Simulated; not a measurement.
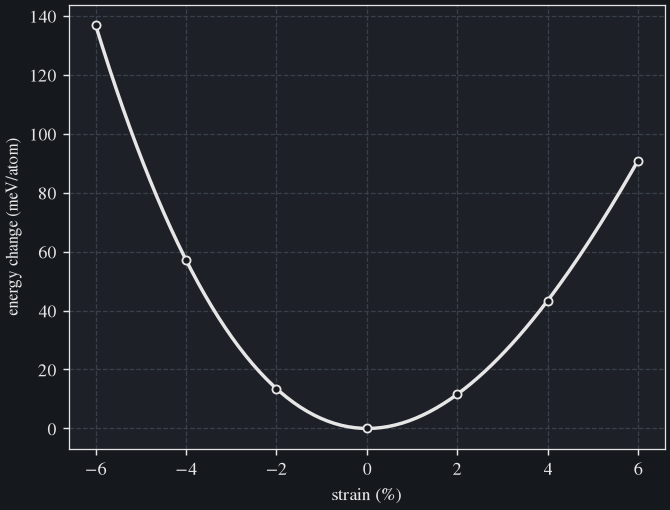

The plot gives the computed energy change against strain for CoSn, space group P6/mmm (No. 191).

The given structure:
```xyz
6
Lattice="5.2966 0.0000 0.0000 -2.6483 4.5870 0.0000 0.0000 0.0000 4.2303" Properties=species:S:1:pos:R:3 pbc="T T T"
Co   -1.3241    2.2935    0.0000
Co    1.3241    2.2935    0.0000
Co    2.6483    0.0000    0.0000
Sn    2.6483    1.5290    2.1151
Sn    0.0000    3.0580    2.1151
Sn    0.0000    0.0000    0.0000
```

Computed with an electronic-structure code: energy, stress and cell of a relaxed crystal along a series of strains, atoms and what the cell freedom names relaxed within the symmetry; stress is positive in compression; plane waves with PAW datasets, Γ-centred k mesh; energies extrapolated to zero smearing. Level: PBE, no spin polarisation.

```json
{"setting": "wave cutoff", "value": "420 eV"}
{"setting": "k mesh", "value": "12×12×8"}
{"setting": "occupations", "value": "Gaussian"}
{"setting": "smearing width", "value": "0.1 eV"}
{"setting": "strain kind", "value": "biaxial in the ab plane"}
{"setting": "cell freedom", "value": "length and tilt of c free"}
```

From this curve and the settings, what does the calculation give for the volume change, c/a and stress xx at the same points?

The volume change rises from −8.58 % at strain −6 % to 9.14 % at 6 %. The c/a falls from 0.8790 at strain −6 % to 0.7319 at 6 %. The stress xx falls from 23.96 GPa at strain −6 % to −12.24 GPa at 6 %, and changes sign near 0 %.

| strain (%) | volume change (%) | c/a | stress xx (GPa) |
| --- | --- | --- | --- |
| −6 | −8.58 | 0.8790 | 23.96 |
| −4 | −5.83 | 0.8501 | 14.31 |
| −2 | −2.96 | 0.8234 | 6.40 |
| 0 | 0.00 | 0.7987 | −0.03 |
| 2 | 3.04 | 0.7755 | −5.20 |
| 4 | 6.10 | 0.7534 | −9.22 |
| 6 | 9.14 | 0.7319 | −12.24 |

Note: no spin polarisation, a magnetic state may lie lower.

Wall time of the runs with 6 atoms in the input: PBE single point, 23 s; PBE cell relaxation (6 runs), 61 s to 1.9 min each. They ran on one thread of Intel Xeon Platinum 8375C (Ice Lake). Launch command: `dft run input.yaml --threads 1 --pin off --max-ram 2560MiB --backend cpu --events-out ev --progress --plain --runs-dir out`. This isn't a like-for-like benchmark. The hosts were shared, and the program was a development build.
